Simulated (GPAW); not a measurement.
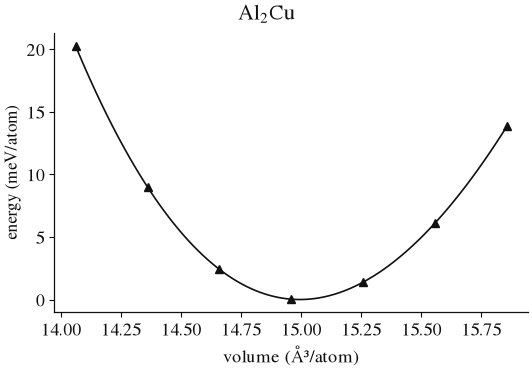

The figure shows the energy against volume for Al₂Cu, space group I4/mcm (No. 140).

The given structure:
```xyz
6
Lattice="-3.0335 3.0335 2.4385 3.0335 -3.0335 2.4385 3.0335 3.0335 -2.4385" Properties=species:S:1:pos:R:3 pbc="T T T"
Cu    0.0000    0.0000    1.2192
Cu    0.0000    0.0000    3.6578
Al    0.9592    2.0743    0.0000
Al   -0.9592    2.0743    2.4385
Al    2.0743    0.9592    2.4385
Al    3.9927    0.9592    0.0000
```

How it was computed, with GPAW 26.7.0: PAW DFT in plane waves, on a grid or in atomic orbitals, no spin polarisation; energies at scaled volumes of the given cell, shape and fractions fixed, counted from the fit's minimum, third-order Birch-Murnaghan fit. Level: PBE.

- k mesh: 6×6×6
- occupations: Fermi–Dirac
- smearing width: 0.05 eV
- potentials: GPAW PAW data sets (gpaw data 1.2.1)
- wave cutoff: 600 eV
- program settings: basis pw

From this curve and the settings, what does the calculation give for the pressure at the same points?

The pressure falls from 7.32 GPa at volume 14.06 Å³/atom to −4.93 GPa at 15.86 Å³/atom, and changes sign near 14.99 Å³/atom.

```
volume (Å³/atom)  pressure (GPa)
           14.06            7.32
           14.36            4.67
           14.66            2.30
           14.96            0.17
           15.26           -1.73
           15.56           -3.42
           15.86           -4.93
```

Caveats: the atomic fractions, and in a volume scan the shape, are frozen while scaling, which makes layered, chain and framework solids too stiff.

Run time: the PBE equation of state behind this (6 atoms in its input) took 13 min of wall time on one thread of Arm Neoverse V1. The host was shared, so the time is rough.
